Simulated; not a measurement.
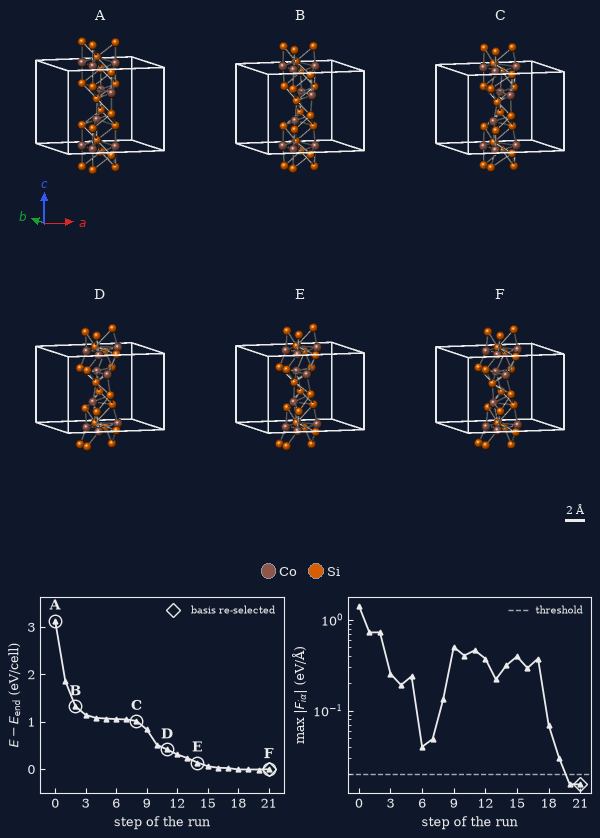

Frames of a relaxation of a wire of composition CoSi2, marked on the history of the run. Style: ball-and-stick. Shown: the cell of the calculation, with the vacuum cut short, slightly off an axis.

Case: wire along [1 1 1], 18 atoms a period.

Method: DFT PBE, scalar-relativistic, plane waves, PAW. (plane-wave cutoff 420 eV; k-point mesh 1 × 1 × 6; occupations gaussian; smearing width 0.05 eV; no spin polarisation; cell relaxed at fixed a, b, alpha, beta, gamma; force threshold 0.02 eV/Å; at most 45 steps)

Question: Describe the path.

Answer: The largest moves relative to the centre of the atoms, 0.90 Å, are those of Si atoms. By element the largest moves are Si 0.90 Å, Co 0.66 Å. Along the periodic axis the drawn cell goes c 9.284 → 8.423 Å (−9.3 %). Some distances before and after: Si–Si 3.790 → 2.513 Å, Si–Si 2.680 → 3.657 Å, Si–Si 3.790 → 2.917 Å, Si–Si 3.790 → 3.063 Å. Bond angles that change, for instance: Si–Co–Si 180.0° → 136.0°, Si–Co–Si 70.5° → 113.8°, Co–Si–Co 109.5° → 69.4°. Over 20 accepted moves (21 points after the start) the energy falls by 3.137 eV per cell of the calculation. The largest force component goes from 1.4 to 0.015 eV/Å. The SCF was repeated once at an unchanged geometry on a basis and grid sized afresh for the cell, which shifted the energy by 5.9 meV per cell of the calculation at most. Cost: 8.1 min on 4 threads of Intel(R) Xeon(R) Platinum 8259CL CPU @ 2.50GHz (Skylake/Cascade Lake), on a shared host, peak memory 2.6 GiB. Energy changes below include the shifts from bases selected anew. From step 0 to 2: Si atoms move most (0.39 Å), energy −1.811 eV per cell of the calculation. From step 2 to 8: Si atoms move most (0.30 Å), energy −0.308 eV per cell of the calculation. From step 8 to 11: Si atoms move most (0.51 Å), energy −0.602 eV per cell of the calculation. From step 11 to 14: Si atoms move most (0.25 Å), energy −0.275 eV per cell of the calculation. From step 14 to 21: a Si atom moves most (0.23 Å), energy −0.141 eV per cell of the calculation.

```
step  E − E(0), meV/atom  largest force component, eV/Å                      note
   0                0.00                         1.4340                          
   1              -70.88                         0.7269                          
   2             -100.60                         0.7287                          
   3             -110.54                         0.2546                          
   4             -114.09                         0.1912                          
   5             -114.86                         0.2388                          
   6             -115.53                         0.0399                          
   7             -115.85                         0.0485                          
   8             -117.70                         0.1327                          
   9             -127.54                         0.5027                          
  10             -145.50                         0.4042                          
  11             -151.13                         0.4622                          
  12             -156.92                         0.3740                          
  13             -161.22                         0.2203                          
  14             -166.44                         0.3159                          
  15             -170.74                         0.3948                          
  16             -172.55                         0.2942                          
  17             -172.94                         0.3750                          
  18             -174.55                         0.0698                          
  19             -174.60                         0.0300                          
  20             -174.61                         0.0154                          
  21             -174.29                         0.0153  same geometry, new basis
```

Limits of the set-up: an element that often carries a moment was run without spin polarisation.
